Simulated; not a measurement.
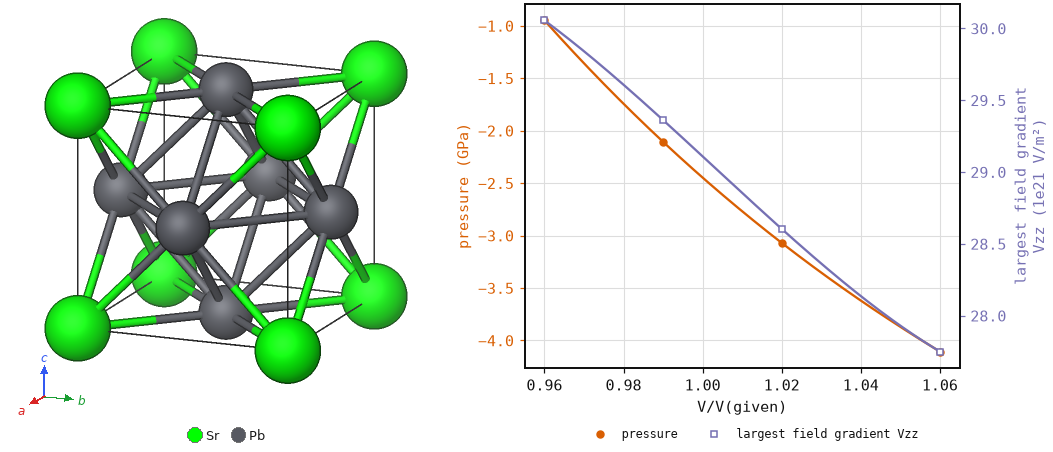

How it was computed, with an electronic-structure code: periodic Kohn-Sham DFT of a crystal at fixed atoms, scaled to the stated factor times the given cell; pressure positive in compression. Level: LDA, no spin-orbit coupling.

- method: frozen-core PAW
- relativity: scalar
- k mesh: 7×7×7
- occupations: Fermi–Dirac
- smearing width: 0.03 eV
- wave cutoff: 420 eV
- PAW set: soft_2

Cell as given: a = 4.955 Å, b = 4.955 Å, c = 5.025 Å, α = 90.00°, β = 90.00°, γ = 90.00°; 4 atoms.

Pressure and largest field gradient Vzz against V/V(given) for SrPb₃, space group P4/mmm (No. 123). The conventional cell is drawn beside the plot.

V(given) is 30.84 Å³/atom.

The pressure falls from −0.948 GPa at V/V(given) 0.96 to −4.106 GPa at 1.06. The largest field gradient Vzz falls from 30.056 1e21 V/m² at V/V(given) 0.96 to 27.750 1e21 V/m² at 1.06.

Limits of the calculation: PAW files made with PBE; field gradient without spin-orbit coupling on heavy atoms; no gap: field gradients move with the k mesh; no spin-orbit coupling on heavy atoms; the volumes run don't bracket the minimum of the energy, so any equilibrium value is extrapolated; the atomic fractions, and in a volume scan the shape, are frozen while scaling, which makes layered, chain and framework solids too stiff.

One of the inputs:
```
crystal:
  lattice:
    - [4.9878155259, 0.0, 0.0]
    - [0.0, 4.9878155259, 0.0]
    - [0.0, 0.0, 5.0582791155]
  atoms:
    - { symbol: Sr, position: [0.0, 0.0, 0.0] }
    - { symbol: Pb, position: [0.5, 0.5, 0.0] }
    - { symbol: Pb, position: [0.0, 0.5, 0.5] }
    - { symbol: Pb, position: [0.5, 0.0, 0.5] }
kpoints:
  mp_grid: { grid: [7, 7, 7] }
scf:
  occupations: { method: fermi_dirac, width: 0.03 }
hamiltonian:
  xc: lda
  pseudopotentials: { kind: paw }
output:
  forces: true
  stress: true
  eigenvalues: true
  efg: { contact_densities: true }
```

Run as:
```bash
dft run input.yaml --threads 1 --pin off --max-ram 4096MiB --backend cpu --events-out ev --progress --plain --runs-dir out
```

Cost: 4 timed runs behind this (inputs of 4 atoms) took 14 to 15 s of wall time each, on one thread of Arm Neoverse V1. The hosts were shared, and the program was a development build.
